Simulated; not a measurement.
# Calculations on SrVO₃

**1. Relaxation**

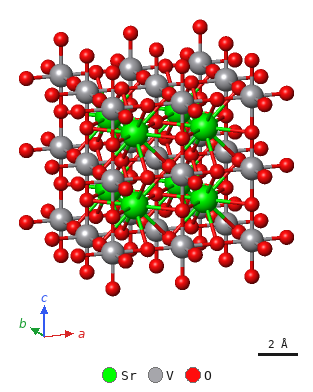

This is the input geometry for a relaxation of crystalline SrVO3 (set up in Pm-3m). Style: ball-and-stick. Shown: the cell of the calculation, repeated 2 × 2 × 2 with one cell outlined, slightly off an axis.

Level of theory: DFT PBEsol, scalar-relativistic, plane waves, PAW.

The input:
```yaml
crystal:
  lattice:
    - [3.8409, 0.0, 0.0]
    - [0.0, 3.8409, 0.0]
    - [0.0, 0.0, 3.8409]
  atoms:
    - { symbol: Sr, position: [0.5, 0.5, 0.5] }
    - { symbol: V, position: [0.0, 0.0, 0.0], spin: 0.38 }
    - { symbol: O, position: [0.5, 0.0, 0.0] }
    - { symbol: O, position: [0.0, 0.5, 0.0] }
    - { symbol: O, position: [0.0, 0.0, 0.5] }
basis:
  ecutwfc: 420
kpoints:
  mp_grid: { grid: [10, 10, 10] }
hamiltonian:
  xc: pbesol
scf:
  occupations: { method: gaussian, width: 0.1 }
output:
  forces: true
  stress: true
  eigenvalues: true
  populations: true
  write_density: true
  write_potential: true
  elf: true
  volumetric_format: npy
magnetization:
  spin_polarized: true
relax:
  adjacent_minimum: "off"
  f_tol: 0.005
  max_steps: 80
  cell: { stress_tol: 0.05 }
```

Launched with:
```bash
dft run input.yaml --threads 2 --pin off --max-ram 5120MiB --backend cpu --events-out ev --progress --plain --runs-dir out
```

Q: Predict the outcome.

A: The atoms keep their places relative to the cell (all moves are under 0.005 Å). The drawn cell changes as follows: a = b = c 3.841 → 3.810 Å (−0.8 %); the volume changes by −2.4 %. Among the contacts that change: Sr1–V2 3.326 → 3.300 Å, Sr1–O3 2.716 → 2.694 Å, V2–O3 1.920 → 1.905 Å. The space group stays Pm-3m (No. 221). Over 3 accepted moves (5 points after the start) the energy falls by 3.9 meV per atom. All forces vanish by symmetry, so only the cell relaxes. Pressure: −4.54 GPa at the start and 0.00 GPa at the end. The SCF was repeated twice at an unchanged geometry on a basis and grid sized afresh for the cell, which shifted the energy by 1.0 meV per atom at most. Cost: 22 s on 2 threads of Intel(R) Xeon(R) 6975P-C (Granite Rapids), with other jobs on the host, peak memory 0.49 GiB.

**2. A change**

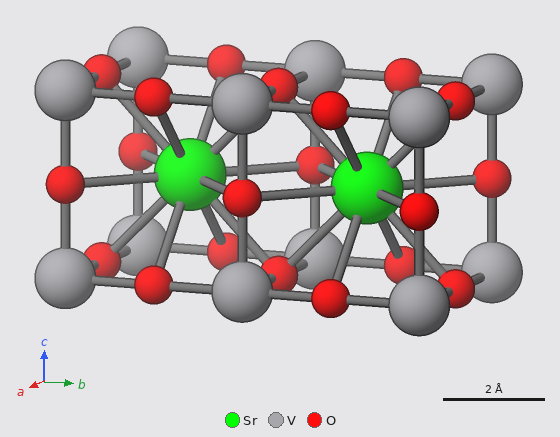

The starting point is a crystal of SrVO₃ (set up in Pm-3m). The picture is a ball-and-stick view of the cell of the calculation, repeated 1 × 2 × 1 with one cell outlined, seen slightly off an axis.

Level of theory: DFT PBEsol, scalar-relativistic, plane waves, PAW. Settings: plane-wave cutoff 420 eV; k-point mesh 10 × 10 × 10; occupations gaussian; smearing width 0.1 eV; collinear spin.

Now this is done to it. All lengths are scaled by +1.0 % (volume +3.0 %), the atoms keeping their fractional coordinates. No relaxation follows.

What is the effect?

The energy rises by 5.9 meV per atom. The pressure goes from 0.0 to −5.5 GPa. All forces vanish by symmetry. The absolute magnetisation per cell goes from 0.28 to 0.30 μB (net moment 0.27 and 0.29 μB). Among the bonded contacts that change: O–Sr 2.694 → 2.721 Å, O–V 1.905 → 1.924 Å. The space group stays Pm-3m (No. 221).

**3. A change**

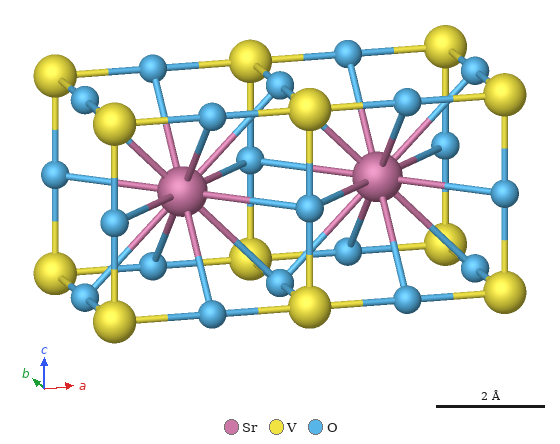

The starting point is crystalline SrVO3 (set up in Pm-3m). Style: ball-and-stick. Shown: the cell of the calculation, repeated 2 × 1 × 1 with one cell outlined, slightly off an axis.

Computed with an electronic-structure code, DFT PBEsol, scalar-relativistic, plane waves, PAW. (plane-wave cutoff 420 eV; k-point mesh 10 × 10 × 10; occupations gaussian; smearing width 0.1 eV; collinear spin)

Change: All lengths are scaled by −1.0 % (volume −3.0 %), the atoms keeping their fractional coordinates. No relaxation follows.

The input:
```yaml
crystal:
  lattice:
    - [3.771830044, 0.0, 0.0]
    - [0.0, 3.771830044, 0.0]
    - [0.0, 0.0, 3.771830044]
  atoms:
    - { symbol: Sr, position: [0.5, 0.5, 0.5] }
    - { symbol: V, position: [0.0, 0.0, 0.0], spin: 0.22 }
    - { symbol: O, position: [0.5, 0.0, 0.0] }
    - { symbol: O, position: [0.0, 0.5, 0.0] }
    - { symbol: O, position: [0.0, 0.0, 0.5] }
basis:
  ecutwfc: 420
kpoints:
  mp_grid: { grid: [10, 10, 10] }
hamiltonian:
  xc: pbesol
scf:
  occupations: { method: gaussian, width: 0.1 }
output:
  forces: true
  stress: true
  eigenvalues: true
  populations: true
magnetization:
  spin_polarized: true
```

Launched with:
```bash
dft run input.yaml --threads 2 --pin off --max-ram 5120MiB --backend cpu --events-out ev --progress --plain --runs-dir out
```

Q: Predict the response.

A: Among the bonded contacts that change: O–Sr 2.694 → 2.667 Å, O–V 1.905 → 1.886 Å. The space group stays Pm-3m (No. 221). The energy rises by 6.6 meV per atom. Pressure: 0.0 GPa before, 6.5 GPa after. All forces vanish by symmetry. The absolute magnetisation per cell goes from 0.28 to 0.26 μB (net moment 0.27 and 0.25 μB).
